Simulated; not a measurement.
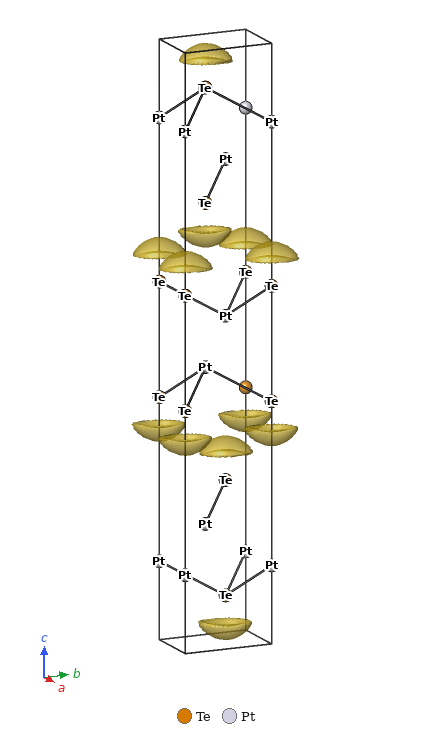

*TePt. Isosurface of the electron localisation function at 0.65 (yellow), seen slightly off an axis. Only the valence region is drawn (cores and ρ < 0.01 e/Å³ removed). Sticks mark near contacts.*

Space group R-3m.

All numbers below come from an electronic-structure code, DFT, PBE, PAW with the program's default frozen-core files, scalar-relativistic.

Core electrons are frozen (PAW), and the valence fields are smoothed inside the atomic spheres.

Q: Where are the electrons localised?

A: At this value the surface marks out six lobes on Te, pointing away from the bonds (lone pairs), counted in one cell of 12 atoms. Regions shared between cells count once. Profiles from the grid: Te–Pt (2.63 Å): the ELF is about 0.50 at the midpoint.

Q: Metal or insulator at this level of theory?

A: It has no gap at the Fermi level in this calculation; for some compounds with open d or f shells that is a failure of the functional, or of the magnetic order tried, and not a property.

The run behind this (4 atoms in its input) took 99 s of wall time on one thread (processor not recorded). Launch command: `dft run input.yaml --threads 1 --pin off --max-ram 3072MiB --backend cpu --events-out ev --progress --plain --runs-dir out`. The program was a development build.
